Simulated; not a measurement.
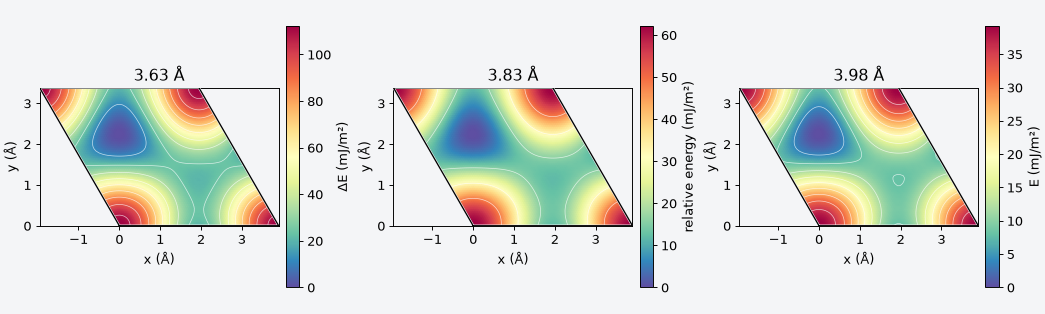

Three maps of one series, each from its own lowest grid point and on its own colour scale; the layer distance changes from map to map. A bilayer of two HfTe₂ sheets (1T type) (6 atoms in the cell). 
- The upper layer of a bilayer is slid over the lower one; relaxed at each slide: nothing; the origin of the map has Te4 above Te3.
- Places are given modulo a cell vector. The map is drawn in real space over the plane of the slide.
- Grid: 6 × 6 points.
- Energies are in mJ/m², from the lowest grid point.
- At a held distance the lowest stacking need not be the one that binds best once the distance relaxes.
- These are results of DFT PBE+D3(BJ), scalar-relativistic, plane waves, PAW, not measurements. Settings: cutoff 420 eV, k-mesh 9×9×1, gaussian smearing 0.1 eV, no spin polarisation.

Drawn: a smooth colour map with a few white contour lines, the outline of one cell of the plane. Between grid points the surface is interpolated.

The span runs from the lowest to the highest grid point.

| layer distance | lowest grid point | span (mJ/m²) |
| --- | --- | --- |
| 3.63 Å | Te above Te of a deeper plane, the Hf behind them above Hf | 112 |
| 3.83 Å | Te above Te of a deeper plane, the Hf behind them above Hf | 62 |
| 3.98 Å | Te above Te of a deeper plane, the Hf behind them above Hf | 39 |

Question: One more map of the series was computed, for the layer distance 4.03 Å. What do you expect for it?

Answer: A straight line of ln(span) against the layer distance through the 3 maps has the slope −3.0 per Å (a decay length of 0.33 Å) and gives 33.9 mJ/m² at 4.03 Å. The computed span is 33.5 mJ/m², below the fit by 1 %. The lowest grid point is Te above Te of a deeper plane, the Hf behind them above Hf, as for 3.63 Å, 3.83 Å and 3.98 Å.

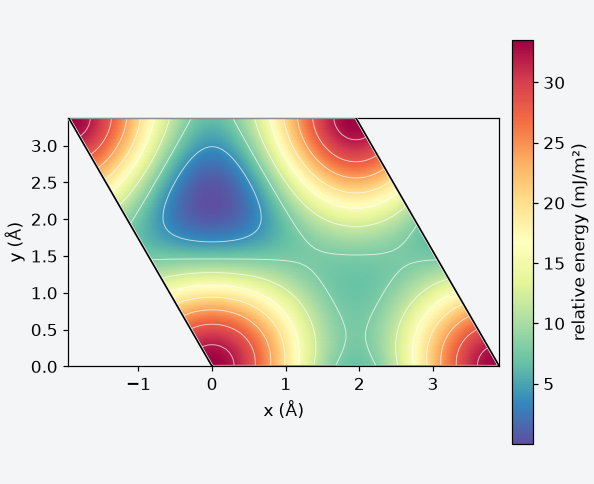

The map for 4.03 Å.

PAW datasets: the set soft_1.

Timing: 4 timed runs behind this (inputs of 6 atoms) needed 2.5 to 10 min of wall time each, on 2 threads of various Arm Neoverse and Intel Xeon processors. Launch command: `dft run input.yaml --threads 2 --pin off --max-ram 6144MiB --backend cpu --events-out ev --progress --plain --runs-dir out`. The hosts were shared, and the program was a development build.
